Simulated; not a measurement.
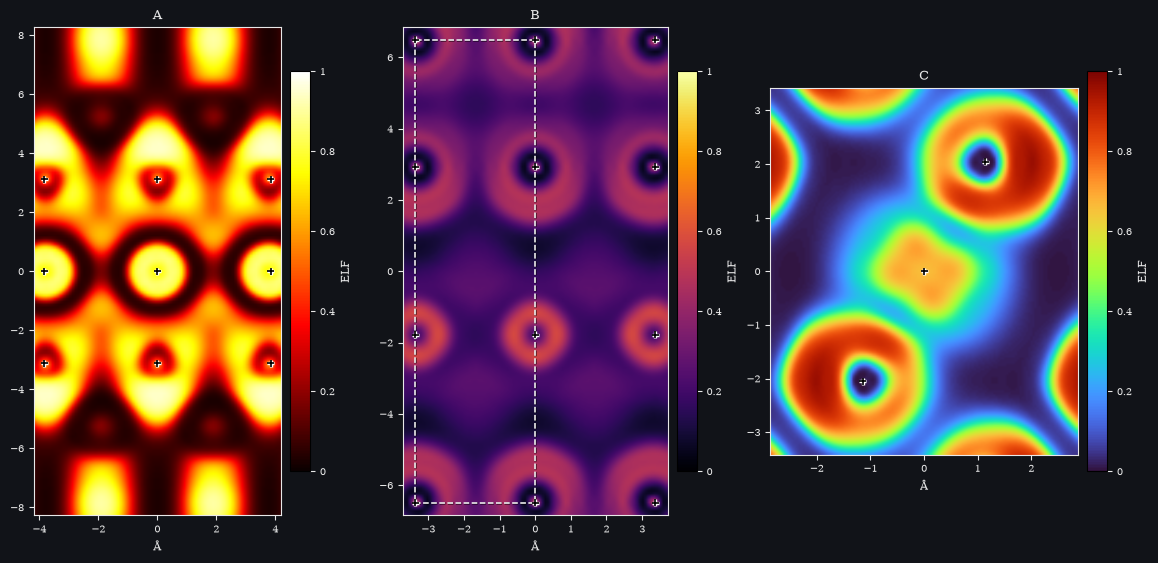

The electron localisation function of 3 systems, each on a plane through atoms (crosses mark nuclei in the plane).

Level of theory: Kohn-Sham DFT of a periodic cell, PBE, built-in PAW.

System 1: CaSi$_{2}$, the (010) plane of the conventional cell. Space group R-3m; a cell that goes back to a database of computed crystals (as listed there, or changed since), not necessarily the ambient phase.

System 2: Bi$_{2}$Pd, the (100) plane of the conventional cell. Space group I4/mmm; computed pressure about 3 GPa in this cell.

```xyz
6
Lattice="3.3620 0.0000 0.0000 0.0000 3.3620 0.0000 0.0000 0.0000 12.9830" Properties=species:S:1:pos:R:3 pbc="T T T"
Bi    1.6810    1.6810    1.7787
Bi    0.0000    0.0000    8.2702
Bi    0.0000    0.0000    4.7128
Bi    1.6810    1.6810   11.2043
Pd    0.0000    0.0000    0.0000
Pd    1.6810    1.6810    6.4915
```

System 3: PtS$_{2}$, the (110) plane of the conventional cell. Space group P-3m1; not relaxed (largest force 1.3 eV/Å); computed pressure about 12 GPa in this cell.

**Which map belongs to which system?**

Panel A is system 1, CaSi$_{2}$: the plane holds Ca and Si. Ca–Si (3.12 Å): the ELF peaks at about 0.60 in the valence shell of Si, 1.0 Å from its nucleus, and is about 0.20 at the midpoint; no shared electron pair shows on this line. Panel B is system 2, Bi$_{2}$Pd: the plane holds Bi and Pd. Bi–Bi (3.36 Å): the ELF is about 0.25 at the midpoint (no localised pair shows between them). Panel C is system 3, PtS$_{2}$: the plane holds Pt and S. Pt–S (2.34 Å): the ELF peaks at about 0.90 in the valence shell of S, 0.8 Å from its nucleus, and is about 0.45 at the midpoint.

Time and hardware: 3 timed runs behind this (PBE single point; inputs of 3 atoms) took 1.6 to 6.1 s of wall time each, on 2 threads of various Arm Neoverse and Intel Xeon processors. Launch command: `dft run input.yaml --threads 2 --pin off --max-ram 5632MiB --backend cpu --events-out ev --progress --plain --runs-dir out`. The hosts were shared, and the program was a development build.
